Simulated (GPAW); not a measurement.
Input of the run:

```python
from ase import Atoms
from ase.dft.bandgap import bandgap
from ase.io import write
from ase.units import GPa
from gpaw import GPAW, PW, setup_paths

setup_paths.insert(0, '.')

atoms = Atoms(['S', 'Mg'],
              cell=[[0.0, 2.8331200468, 2.7764576459],
                    [2.8331200468, 0.0, 2.7764576459],
                    [2.8331200468, 2.8331200468, 0.0]],
              scaled_positions=[[0.25, 0.25, 0.25],
                                [0.0, 0.0, 0.0]],
              pbc=True)

calc = GPAW(mode=PW(800),
            xc='PBEsol',
            kpts={'size': (8, 8, 8), 'gamma': True},
            occupations={'name': 'fermi-dirac', 'width': 0.05},
            nbands=16,
            convergence={'density': 1e-05, 'energy': 1e-05},
            maxiter=150,
            txt='gpaw.txt')
atoms.calc = calc
energy = atoms.get_potential_energy()
forces = atoms.get_forces()
stress = atoms.get_stress()
calc.write('gs.gpw')
write('result.traj', atoms)
print(f'Energy: {energy:.6f} eV')
print('Forces (eV/A):')
print(forces.round(4))
print('Stress (GPa):', (stress / GPa).round(3))
print('Fermi level:', round(calc.get_fermi_level(), 4), 'eV')
print(f'Gap: {bandgap(calc)[0]:.4f} eV, direct: {bandgap(calc, direct=True)[0]:.4f} eV')

path = atoms.cell.bandpath('GXYSGZS1NPY1Z,XP', npoints=100, eps=1e-4)
bs_calc = calc.fixed_density(kpts=path, symmetry='off', nbands=27,
                             convergence={'bands': 'CBM+6.0', 'eigenstates': 1e-6}, txt='bands.txt')
bs = bs_calc.band_structure()
bs.write('bs.json')
print(f'Gap on the path: {bandgap(bs_calc)[0]:.4f} eV')
```

System: tetragonally strained zincblende MgS, space group I-4m2, 2 atoms in the primitive cell.

Computed with GPAW 26.7.0: PBEsol, PAW data sets generated in the run's folder for this functional, no spin polarisation, no spin-orbit coupling, 8×8×8 k mesh, 800 eV cutoff, Fermi-Dirac smearing of 0.05 eV.

Predict the main features of the band structure and density of states. The path is Γ–X–Y–Σ–Γ–Z–Σ1–N–P–Y1–Z|X–P.

The bands leave a gap. The gap along this path is 3.34 eV and direct: both edges lie at Γ. The top valence level at Γ is a single band, not degenerate (spin aside). The next level lies only 0.05 eV lower. The top valence band spans 1.4 eV and the lowest conduction band 2.9 eV. The direct gaps are 5.48 eV at Σ, 5.33 eV at N and 4.79 eV at Z.

The cell is under a strain of −2 % (uniaxial z). LDA, GGA and most meta-GGA functionals understate gaps. The usual form of MgS is rocksalt. In reduced coordinates of the cell that was run, X is (0, 0.5, 0.5), Y is (0.26, 0.5, 0.76), Σ is (0.38, 0.38, 0.76), Z is (−0.5, −0.5, 0), Σ1 is (−0.38, −0.38, 0.24), N is (0, 0, 0.5), P is (−0.25, 0.25, 0.5) and Y1 is (−0.5, −0.26, 0.24).

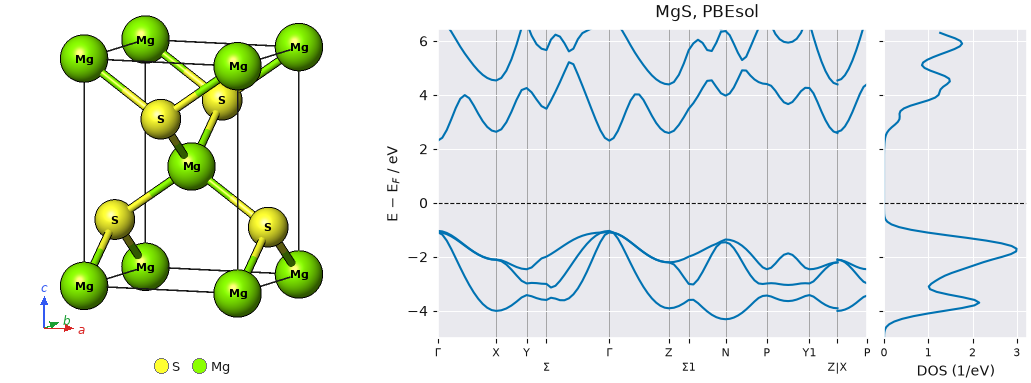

Band structure and density of states, beside the structure. Energies are counted from the Fermi level. The DOS curve is built from the levels of the k mesh with Gaussians 0.55 eV wide, which also blur the band edges; ripples of that width can come from the mesh.

Cost: the PBEsol band structure behind this (2 atoms in its input) took 81 s of wall time on one thread of Arm Neoverse V2. The host was shared with other jobs, which can slow a run.
